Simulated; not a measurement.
Read the following structure.

```xyz
12
Lattice="6.4165 0.0000 0.0000 0.0000 6.4165 0.0000 0.0000 0.0000 6.4165" Properties=species:S:1:pos:R:3 pbc="T T T"
Te    2.3950    2.3950    2.3950
Te    0.8133    4.0216    5.6032
Te    5.6032    0.8133    4.0216
Te    4.0216    5.6032    0.8133
Te    4.0216    4.0216    4.0216
Te    5.6032    2.3950    0.8133
Te    0.8133    5.6032    2.3950
Te    2.3950    0.8133    5.6032
Ru    0.0000    0.0000    0.0000
Ru    3.2083    0.0000    3.2083
Ru    3.2083    3.2083    0.0000
Ru    0.0000    3.2083    3.2083
```

> Say what kind of structure these coordinates give.

Chemical formula Te$_{2}$Ru. The structure has Pa-3 (No. 205) symmetry and a primitive cubic lattice. Type of structure: pyrite. It has 12 atoms to the cell (8 Te, 4 Ru). Around each Te lie three Ru and one Te in a distorted tetrahedral arrangement (2.66 Å to Ru, 2.82 Å to Te). Ru is linked to six Te in a distorted octahedral arrangement at 2.66 Å. The bonds build a three-dimensional framework.

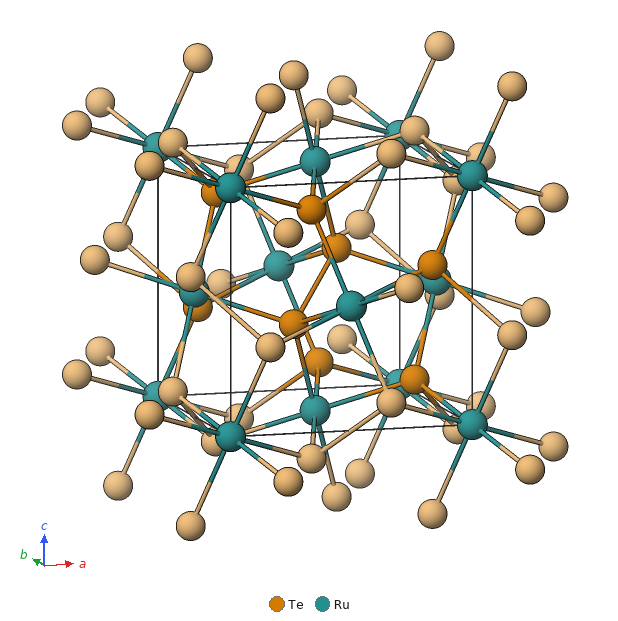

Ball-and-stick representation of a periodic structure, projected slightly off an axis. The edges of the conventional unit cell are marked. Bonded atoms from the next cells complete the picture, in fainter colours. Colours: tellurium orange, ruthenium teal.

The structure comes from a structure listed in the Materials Project. Earlier steps of the study may have refined or changed the cell and positions. It went into a calculation with the program.

Run time: the r2SCAN+rVV10 single point behind this (12 atoms in its input) took 23 s of wall time on 4 threads of Arm Neoverse V1, with a peak memory of 1.8 GiB. Launch command: `dft run input.yaml --threads 4 --pin off --max-ram 4608MiB --backend cpu --events-out ev --progress --plain --runs-dir out`. The host was shared, so the time is rough. The program was a development build.
